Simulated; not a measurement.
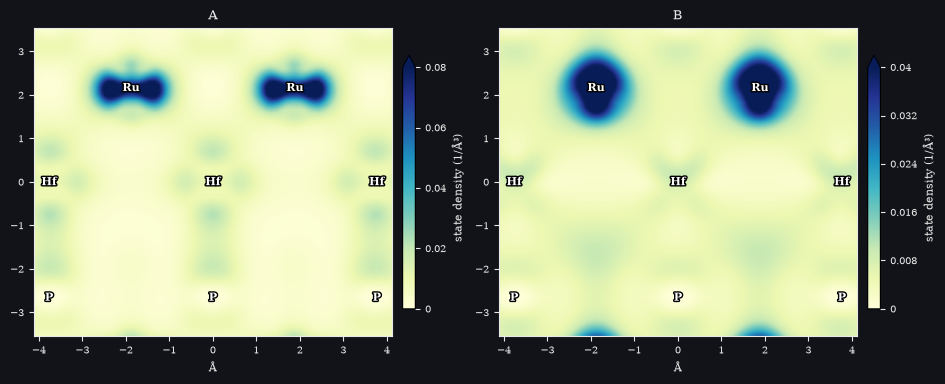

HfPRu: densities of the states in two energy windows, on the (11̄0) plane of the conventional cell.

Space group P-62m; the calculation finds a residual pressure of about 4 GPa at this fixed cell. The cell comes from a database of computed structures, not from a measurement.

Method: DFT PBE, scalar-relativistic, plane waves, PAW.

Core electrons are frozen (PAW), so the fields are smoothed inside the atomic spheres.

The windows, about the Fermi level, are −4.9 to −2.5 eV and −0.25 to +0.25 eV. Which panel shows which?

Panel A: −0.25 to +0.25 eV, the states at the Fermi level, mainly Ru 4d (45 %), Hf 5d (40 %) and P 3p (10 %).
Panel B: −4.9 to −2.5 eV, the middle third of the occupied valence band, mainly Ru 4d (55 %), Hf 5d (20 %) and P 3p (20 %).
The characters are Löwdin shares on a minimal set of atomic orbitals.

Cost: of two timed runs behind this (inputs of 9 atoms), the shorter took 93 s of wall time and the longer 1.9 min, on 2 threads of Arm Neoverse N1. The hosts were shared, and the program was a development build.
